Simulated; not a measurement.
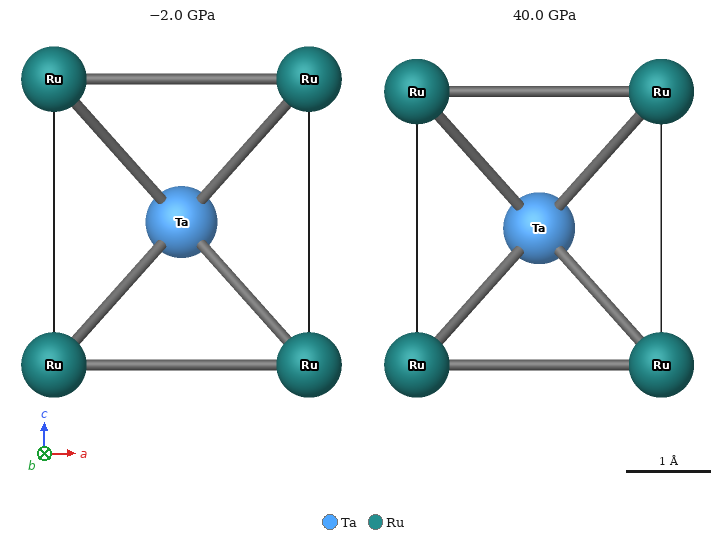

A crystal of TaRu (set up in P4/mmm), relaxed (cell and atoms) at several target pressures. The picture shows the first and the last member. Style: ball-and-stick. Shown: the cell of the calculation, along the b axis.

Computed with an electronic-structure code: DFT PBE, scalar-relativistic, plane waves, PAW. (plane-wave cutoff 420 eV; k-point mesh 14 × 14 × 12; occupations gaussian; smearing width 0.1 eV; no spin polarisation; cell and atoms relaxed; force threshold 0.008 eV/Å)

```
pressure (GPa)  volume (Å³/atom)  a (Å)  c (Å)
          −2.0            16.114  3.064  3.433
           0.0            15.986  3.056  3.423
           2.0            15.862  3.049  3.412
           5.0            15.685  3.037  3.400
          10.0            15.412  3.020  3.380
          20.0                 ?      ?      ?
          40.0            14.155  2.936  3.285
```

> Estimate the missing row from the others, and compare with the calculation.

Murnaghan's form V = V₀(1 + B′P/B₀)^(−1/B′), with V₀ = 15.986 Å³ from the row at zero pressure, fits the other rows with B₀ = 253 GPa and B′ = 4.12 (largest miss 0.001 Å³). At 20.0 GPa it gives 15.986 × (1 + 4.12 × 20.0/253)^(−1/4.12) = 14.929 Å³ per atom. The calculation gives 14.931 Å³/atom (a = 2.988 Å, c = 3.344 Å). The estimate is 0.002 Å³/atom too low. From the first member to the last: Ta–Ta 3.433 → 3.285 Å, Ru–Ru 3.064 → 2.936 Å, Ta–Ta 3.064 → 2.936 Å.

The whole series:

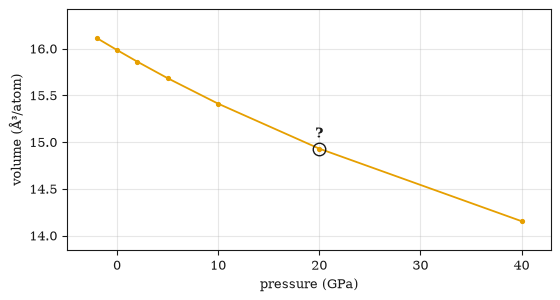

Time and hardware: 7 of the runs behind this (inputs of 2 atoms) took 35 to 65 s of wall time each (median 37 s), on one thread of Arm Neoverse V1 (where recorded). Of these: PBE cell relaxation, 65 s. Launch command of the longest: `dft run input.yaml --threads 1 --pin off --max-ram 2560MiB --backend cpu --events-out ev --progress --plain --runs-dir out`. Some hosts were shared, and the program was a development build.
